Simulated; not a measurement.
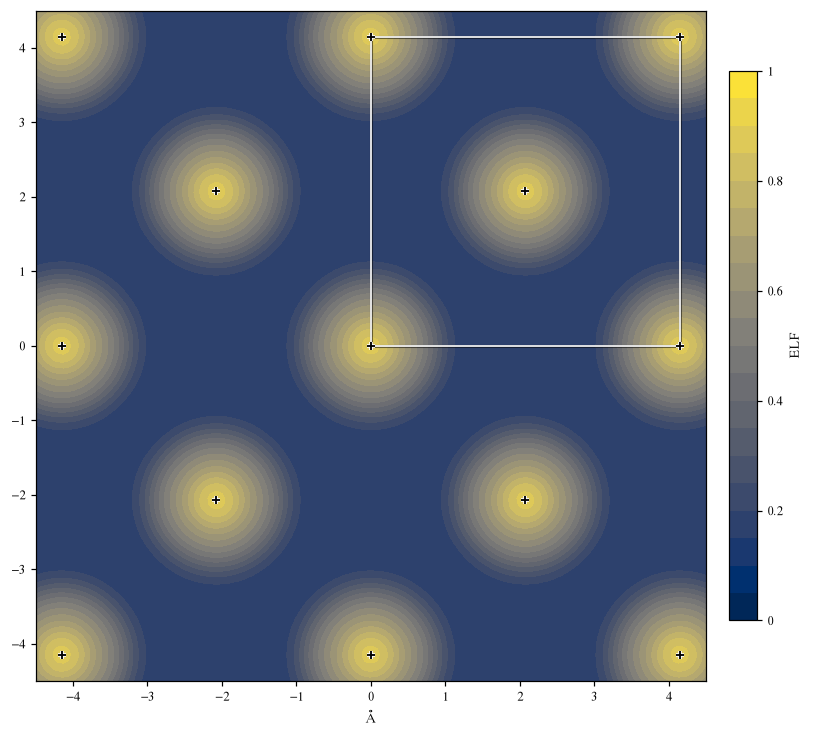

The ELF on a plane through atoms (crosses mark nuclei in the plane).

Level of theory: DFT PBE, scalar-relativistic, plane waves, PAW.

Candidates:
A. ZnS, a = 3.82 Å, b = 3.82 Å, c = 5.63 Å, α = 90.00°, β = 90.00°, γ = 90.00°. Space group I-4m2; changed on purpose from its base cell (strain +0.000 along x and y, +0.040 along z, atoms carried along).
B. Ag, a = 4.15 Å, b = 4.15 Å, c = 4.15 Å, α = 90.00°, β = 90.00°, γ = 90.00°. Space group Fm-3m; a cell that goes back to a database of computed crystals (as listed there, or changed since), not necessarily the ambient phase; computed without spin polarisation.

> Which candidate gave the map?

Candidate B: Ag on the (100) plane of the conventional cell, which holds Ag. Ag–Ag (2.93 Å): the ELF is about 0.15 at the midpoint; no localised pair shows between them.

Time and hardware: of two timed runs behind this, the shorter needed 4.8 s of wall time and the longer 6.8 s, on 1 to 4 threads of Arm Neoverse V2 or Intel Xeon Platinum 8259CL (Skylake/Cascade Lake). The hosts were shared with other jobs. The program was a development build.
